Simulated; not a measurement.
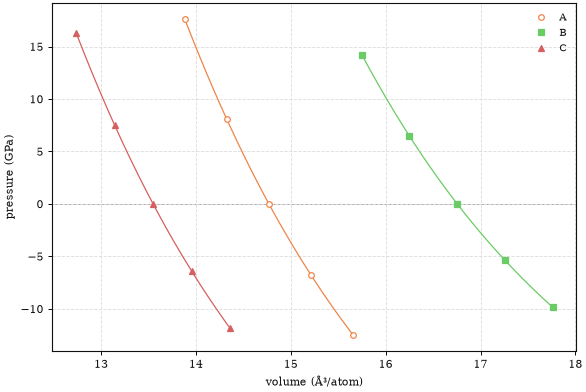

Plotted: pressure against volume, with one curve for each compound, for HfRh₃, V₃Pt and YPt₃ (all in space group Pm-3m (No. 221)). The labels are replaced by letters.

How it was computed, with an electronic-structure code: third-order Birch-Murnaghan fit to density functional energies at scaled volumes of the given relaxed cell, shape and atoms relaxed at each volume (as far as symmetry leaves them free); energies count from the fitted minimum; plane waves with PAW datasets, Γ-centred k mesh. Level: PBEsol, no spin polarisation.

- wave cutoff: 420 eV
- occupations: Gaussian
- smearing width: 0.1 eV

**Which letter stands for which compound?**

A: HfRh3; B: YPt3; C: V3Pt.

Run times: 15 of the runs behind this (inputs of 4 atoms) needed 7.1 to 58 s of wall time each (median 9.2 s), on one thread of Arm Neoverse V1 or Arm Neoverse V2. The hosts were shared, and the program was a development build.
